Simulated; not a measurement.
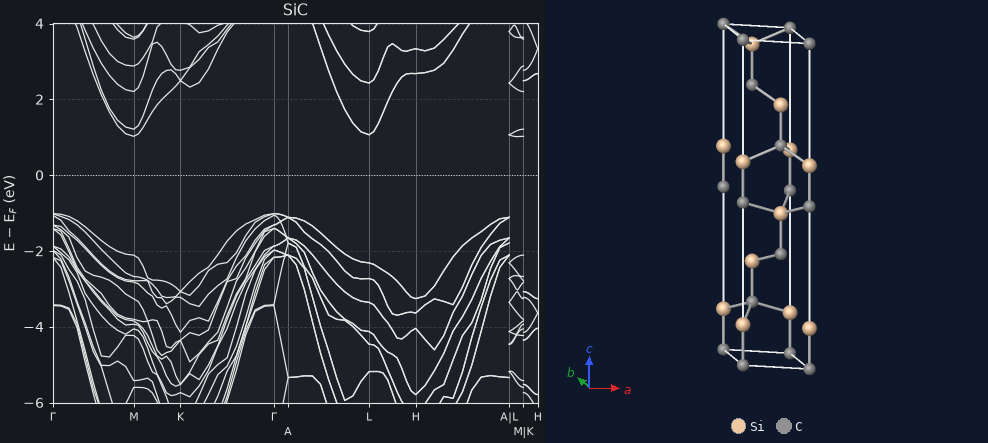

Band structure, beside the structure. Energies are counted from the Fermi level.

System: SiC, space group P6_3mc, 12 atoms in the cell.

```cif
data_structure
_symmetry_space_group_name_H-M 'P6_3mc'
_symmetry_Int_Tables_number 186
_cell_length_a 3.0950
_cell_length_b 3.0950
_cell_length_c 15.1700
_cell_angle_alpha 90.000
_cell_angle_beta 90.000
_cell_angle_gamma 120.000
_cell_volume 125.85
loop_
_atom_site_label
_atom_site_type_symbol
_atom_site_symmetry_multiplicity
_atom_site_Wyckoff_symbol
_atom_site_fract_x
_atom_site_fract_y
_atom_site_fract_z
_atom_site_occupancy
Si1 Si 2 b 0.66667 0.33333 0.45830 1
Si2 Si 2 b 0.66667 0.33333 0.79170 1
Si3 Si 2 a 0.00000 0.00000 0.62500 1
C1 C 2 b 0.66667 0.33333 0.33330 1
C2 C 2 b 0.66667 0.33333 0.66670 1
C3 C 2 a 0.00000 0.00000 0.50000 1
```

RPBE, built-in PAW, no spin polarisation, no spin-orbit coupling, 10×10×2 k mesh, 420 eV cutoff.

Read off the fundamental gap and say whether it is direct.

Answer. The bands leave a gap. The gap along this path is 2.03 eV and indirect, from the valence-band top at Γ to the conduction-band bottom between L and M; the smallest direct gap is 3.13 eV, at M. At M the lowest conduction band lies only 0.01 eV higher. At A the top valence band lies only 0.10 eV lower.

What are the direct gaps at H, K and M?

Answer. The direct gaps are 5.94 eV at H, 5.56 eV at K and 3.13 eV at M.

The PAW data sets were made with another functional. LDA, GGA and most meta-GGA functionals understate gaps. The cell is at 3 GPa in this functional.

The RPBE band structure behind this (12 atoms in its input) needed 14 s of wall time on 4 threads of Intel Xeon at 2.7 GHz, with a peak memory of 0.75 GiB. Command: `dft run input.yaml --threads 4 --pin off --max-ram 11264MiB --backend cpu --events-out ev --progress --plain --runs-dir out`. The host was shared with other jobs. The program was a development build.
